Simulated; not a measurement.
## Two runs on Ni$_{3}$Sn

System: Ni$_{3}$Sn (Pmmn, 8 atoms in the cell).
Method of run A: DFT PBE, scalar-relativistic, plane waves, PAW, no spin polarisation.

The structure derives from a Materials Project entry. Text and figures count atoms from 1; the logs count them from 0 in places.

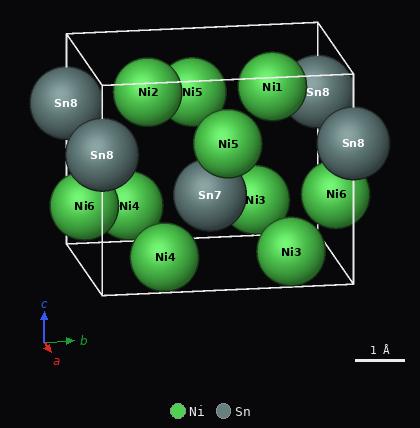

**Figure 1.** The structure as given in the input (spheres-only view of the cell of the calculation, seen slightly off an axis; atoms are numbered from 1 in the order of the input). An atom can appear more than once, as a periodic image.

**The input, run A**
```yaml
crystal:
  lattice:
    - [4.22470335, 0.0, 0.0]
    - [0.0, 5.27822197, 0.0]
    - [0.0, 0.0, 4.4973683]
  atoms:
    - { symbol: Ni, position: [0.5, 0.74814595, 0.83104506] }
    - { symbol: Ni, position: [0.5, 0.25185405, 0.83104506] }
    - { symbol: Ni, position: [0.0, 0.75185405, 0.16895494] }
    - { symbol: Ni, position: [0.0, 0.24814595, 0.16895494] }
    - { symbol: Ni, position: [0.0, 0.5, 0.69570259] }
    - { symbol: Ni, position: [0.5, 0.0, 0.30429741] }
    - { symbol: Sn, position: [0.5, 0.5, 0.32969023] }
    - { symbol: Sn, position: [0.0, 0.0, 0.67030977] }
basis:
  ecutwfc: 150
kpoints:
  mp_grid: { grid: [8, 8, 8] }
hamiltonian:
  xc: pbe
scf:
  occupations: { method: gaussian, width: 0.1 }
output:
  forces: true
  stress: true
  eigenvalues: true
```

Command:
```bash
dft run input.yaml --threads 2 --pin off --max-ram 5120MiB --backend cpu --events-out ev --progress --plain --runs-dir out
```

Hardware: 2 threads of Intel Xeon @ 2.50GHz (Skylake/Cascade Lake), 189 GiB of memory available, shared host.

**Output, shortened to warnings, some set-up lines, iterations and results (run A)**
```
Warning: basis.ecutwfc = 150 eV is below the records' recommended 420 eV, and the density's cutoff is lower with it unless basis.ecutrho_ratio is high enough to keep the records' density cutoff: compare with a run at a higher cutoff
Basis set: ecut = 150 eV, 427 PW (Γ), exchange–correlation on 36×48×36 points (8 copies of the dense FFT grid, shifted against one another)
Symmetry: 8 space group operations
k-points: 125 of 512
Initial density: superposition of atomic densities (neutral atoms: chi_scale 0, normalization atom), corrected by the library's trained network
[...]
SCF iter   1: F=—  HF=-46640.028525 eV  |F-HF|=—  |Δ(HF+E_count)|=         —  Δρ=9.44e-1  dr2=4.36e2  ethr=1.77e-3  ⟨swp⟩=5.3  Hψ=35011  notcnv=0  defer=81
SCF iter   2: F=—  HF=-46715.788726 eV  |F-HF|=—  |Δ(HF+E_count)|=    7.58e1  Δρ=9.98e-1  dr2=5.01e2  ethr=1.77e-3  ⟨swp⟩=4.4  Hψ=33924  notcnv=0  defer=824
SCF iter   3: F=—  HF=-46482.867882 eV  |F-HF|=—  |Δ(HF+E_count)|=    2.33e2  Δρ=3.02e-1  dr2=6.24e1  ethr=1.77e-3  ⟨swp⟩=4.0  Hψ=29996  notcnv=0  defer=1004
SCF iter   4: F=—  HF=-46471.223890 eV  |F-HF|=—  |Δ(HF+E_count)|=    1.16e1  Δρ=1.07e-1  dr2=8.11e0  ethr=1.77e-3  ⟨swp⟩=3.2  Hψ=22739  notcnv=0  defer=957
SCF iter   5: F=—  HF=-46469.784199 eV  |F-HF|=—  |Δ(HF+E_count)|=    1.44e0  Δρ=4.70e-2  dr2=1.47e0  ethr=1.77e-3  ⟨swp⟩=3.0  Hψ=17657  notcnv=0  defer=845
SCF iter   6: F=—  HF=-46469.492390 eV  |F-HF|=—  |Δ(HF+E_count)|=   2.92e-1  Δρ=9.88e-3  dr2=7.65e-2  ethr=1.08e-3  ⟨swp⟩=2.1  Hψ=13619  notcnv=0  defer=850
SCF iter   7: F=—  HF=-46469.478118 eV  |F-HF|=—  |Δ(HF+E_count)|=   1.43e-2  Δρ=2.77e-3  dr2=5.91e-3  ethr=5.62e-5  ⟨swp⟩=1.7  Hψ=12601  notcnv=0  defer=848
SCF iter   8: F=—  HF=-46469.477377 eV  |F-HF|=—  |Δ(HF+E_count)|=   7.41e-4  Δρ=8.63e-4  dr2=5.18e-4  ethr=4.34e-6  ⟨swp⟩=2.0  Hψ=13428  notcnv=0  defer=846
SCF iter   9: F=—  HF=-46469.477303 eV  |F-HF|=—  |Δ(HF+E_count)|=   7.38e-5  Δρ=3.37e-4  dr2=9.65e-5  ethr=3.81e-7  ⟨swp⟩=2.0  Hψ=12213  notcnv=0  defer=846
SCF iter  10: F=—  HF=-46469.477196 eV  |F-HF|=—  |Δ(HF+E_count)|=   1.07e-4  Δρ=1.57e-4  dr2=1.49e-5  ethr=7.09e-8  ⟨swp⟩=2.0  Hψ=15427  notcnv=0  defer=846
SCF iter  11: F=—  HF=-46469.477196 eV  |F-HF|=—  |Δ(HF+E_count)|=   3.07e-7  Δρ=2.86e-5  dr2=6.27e-7  ethr=1.09e-8  ⟨swp⟩=2.0  Hψ=13192  notcnv=0  defer=846
SCF iter  12: F=-46469.477196 eV  HF=-46469.477196 eV  |F-HF|=2.37e-9  |Δ(HF+E_count)|=   1.21e-7  Δρ=1.23e-5  dr2=7.60e-8  ethr=7.35e-11  ⟨swp⟩=9.0  Hψ=38692  notcnv=0
SCF 1 converged in 12 iterations: F = -46469.477196 eV  dr2 = 7.60e-8
SCF converged after 12 iterations
Free energy (F): -46469.477196 eV
Harris-Foulkes:  -46469.477196 eV  (|F-HF|=2.37e-9)
Internal energy: -46469.455366 eV  (E = F + TS)
E sigma→0 (E₀):  -46469.466281 eV
Entropy (-TS):   -0.021830 eV (-2.729 meV/atom)
Fermi energy:    18.476878 eV
--- Per-component energies (eV) ---
  E_band       = -2331.982430
  E_kinetic    = 3036.414538
  E_local      = -22198.996413  (includes V_loc(G=0)·N_el)
  E_nonlocal   = 3789.864616
  E_hartree    = 9423.353906
  E_xc         = -1411.145822
  E_vxc        = -1022.489268  (∫ρ·V_xc dr)
  E_paw        = -18345.335534  (= ΣΔE_a)
  E_vpaw       = -4781.727504  (= ΣTr[D̂ρ^β])
  E_aug_tail   = -1.781321  (compensation charges beyond the density's cutoff)
  E_ewald      = -20761.829338
  E_smearing   = -0.021830  (= −TS)
  E_closure    = 0.000000  (closes the sum)
  Σ components = -46469.477196   (vs F -46469.477196, Δ=0.00e0)
--- Forces (eV/Å), atoms counted from 1 ---
  atom   1  Ni     0.00000000     0.12814501    -1.40941699
  atom   2  Ni     0.00000000    -0.12814501    -1.40941699
  atom   3  Ni     0.00000000    -0.12814501     1.40941699
  atom   4  Ni     0.00000000     0.12814501     1.40941699
  atom   5  Ni     0.00000000     0.00000000    -4.52997830
  atom   6  Ni     0.00000000     0.00000000     4.52997830
  atom   7  Sn     0.00000000     0.00000000     2.49973223
  atom   8  Sn     0.00000000     0.00000000    -2.49973223
  max |Σ_I F_I| component: 1.78e-15 eV/Å
--- Stress (GPa, compression-positive) ---
      104.988516       0.000000       0.000000
        0.000000     100.188582       0.000000
        0.000000       0.000000     107.546398
  P = ⅓ Tr σ = 104.2412 GPa (1042.412 kbar)
```

Run B used a changed input.

**The two runs side by side**

```csv
quantity,run A,run B
outcome,converged,converged
free energy per atom (eV),−5808.6846,−5885.9999
"energy per atom, smearing taken to zero (eV)",−5808.6833,−5885.9985
gap on the mesh (eV),0.00,0.00
pressure (GPa),104.24,6.78
largest force (eV/Å),4.530,0.034
SCF iterations,12,7
irreducible k-points,125,125
plane waves at Γ,427,1679
wall time (shared host),23 s,42 s
```

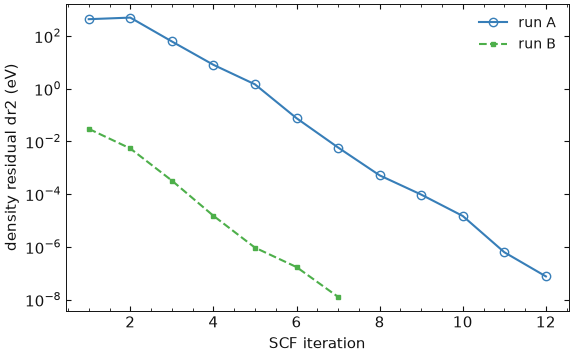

**Figure 2.** Convergence of the two runs: density residual dr2 against the SCF iteration. Run A takes 12 iterations in all, and run B takes 7.

What was changed in the input?

The change (lines with − go, lines with + come):
```diff
-  ecutwfc: 150
+  ecutwfc: 380
```

The free energy of run B is 77315.3 meV per atom lower, which measures how much it depends on this numerical setting. The pressure goes from 104.24 to 6.78 GPa. The largest force goes from 4.530 to 0.034 eV/Å. More plane waves can only lower the energy of a fixed Hamiltonian, so the higher cutoff gives the lower value. The SCF takes 7 iterations against 12. The plane waves at Γ go from 427 to 1679. On the same kind of shared host run B took about 1.8 times as long.

**Output, shortened to warnings, some set-up lines, iterations and results (run B)**
```
Warning: basis.ecutwfc = 380 eV is below the records' recommended 420 eV, and the density's cutoff is lower with it unless basis.ecutrho_ratio is high enough to keep the records' density cutoff: compare with a run at a higher cutoff
Basis set: ecut = 380 eV, 1679 PW (Γ), exchange–correlation on 54×72×60 points (8 copies of the dense FFT grid, shifted against one another)
Symmetry: 8 space group operations
k-points: 125 of 512
Initial density: superposition of atomic densities (neutral atoms: chi_scale 0, normalization atom), corrected by the library's trained network
[...]
SCF iter   1: F=—  HF=-47088.001345 eV  |F-HF|=—  |Δ(HF+E_count)|=         —  Δρ=6.52e-3  dr2=3.02e-2  ethr=1.77e-3  ⟨swp⟩=5.4  Hψ=36409  notcnv=0  defer=253
SCF iter   2: F=—  HF=-47087.999459 eV  |F-HF|=—  |Δ(HF+E_count)|=   1.89e-3  Δρ=2.63e-3  dr2=5.43e-3  ethr=2.22e-5  ⟨swp⟩=2.0  Hψ=13393  notcnv=0  defer=300
SCF iter   3: F=—  HF=-47087.999518 eV  |F-HF|=—  |Δ(HF+E_count)|=   5.92e-5  Δρ=5.63e-4  dr2=3.29e-4  ethr=3.99e-6  ⟨swp⟩=1.0  Hψ=9361  notcnv=0  defer=300
SCF iter   4: F=—  HF=-47087.999536 eV  |F-HF|=—  |Δ(HF+E_count)|=   1.79e-5  Δρ=1.55e-4  dr2=1.52e-5  ethr=2.42e-7  ⟨swp⟩=2.2  Hψ=13938  notcnv=0  defer=300
SCF iter   5: F=—  HF=-47087.999502 eV  |F-HF|=—  |Δ(HF+E_count)|=   3.35e-5  Δρ=3.28e-5  dr2=9.39e-7  ethr=1.12e-8  ⟨swp⟩=2.4  Hψ=15417  notcnv=0  defer=300
SCF iter   6: F=—  HF=-47087.999502 eV  |F-HF|=—  |Δ(HF+E_count)|=   2.13e-7  Δρ=1.23e-5  dr2=1.72e-7  ethr=7.35e-11  ⟨swp⟩=9.2  Hψ=49384  notcnv=0
SCF iter   7: F=-47087.999502 eV  HF=-47087.999502 eV  |F-HF|=6.74e-9  |Δ(HF+E_count)|=   1.90e-8  Δρ=3.69e-6  dr2=1.27e-8  ethr=7.35e-11  ⟨swp⟩=4.1  Hψ=32086  notcnv=0
SCF 1 converged in 7 iterations: F = -47087.999502 eV  dr2 = 1.27e-8
SCF converged after 7 iterations
Free energy (F): -47087.999502 eV
Harris-Foulkes:  -47087.999502 eV  (|F-HF|=6.74e-9)
Internal energy: -47087.976531 eV  (E = F + TS)
E sigma→0 (E₀):  -47087.988017 eV
Entropy (-TS):   -0.022971 eV (-2.871 meV/atom)
Fermi energy:    18.154335 eV
--- Per-component energies (eV) ---
  E_band       = -1644.692387
  E_kinetic    = 2091.229026
  E_local      = -22930.794355  (includes V_loc(G=0)·N_el)
  E_nonlocal   = 3779.300180
  E_hartree    = 10097.283533
  E_xc         = -1275.232284
  E_vxc        = -851.244809  (∫ρ·V_xc dr)
  E_paw        = -18087.939607  (= ΣΔE_a)
  E_vpaw       = -3927.759394  (= ΣTr[D̂ρ^β])
  E_aug_tail   = 0.006313  (compensation charges beyond the density's cutoff)
  E_ewald      = -20761.829338
  E_smearing   = -0.022971  (= −TS)
  E_closure    = -0.000000  (closes the sum)
  Σ components = -47087.999502   (vs F -47087.999502, Δ=0.00e0)
--- Forces (eV/Å), atoms counted from 1 ---
  atom   1  Ni    -0.00000000    -0.00536726    -0.00103910
  atom   2  Ni     0.00000000     0.00536726    -0.00103910
  atom   3  Ni     0.00000000     0.00536726     0.00103910
  atom   4  Ni    -0.00000000    -0.00536726     0.00103910
  atom   5  Ni     0.00000000     0.00000000    -0.03010309
  atom   6  Ni     0.00000000     0.00000000     0.03010309
  atom   7  Sn     0.00000000     0.00000000     0.03447979
  atom   8  Sn     0.00000000     0.00000000    -0.03447979
  max |Σ_I F_I| component: 1.73e-18 eV/Å
--- Stress (GPa, compression-positive) ---
        6.765470       0.000000       0.000000
        0.000000       6.774807       0.000000
        0.000000       0.000000       6.810982
  P = ⅓ Tr σ = 6.7838 GPa (67.838 kbar)
```

For both runs: Warnings: the cutoff is below the recommended one. The run has no spin polarisation, so a magnetic state may lie lower.
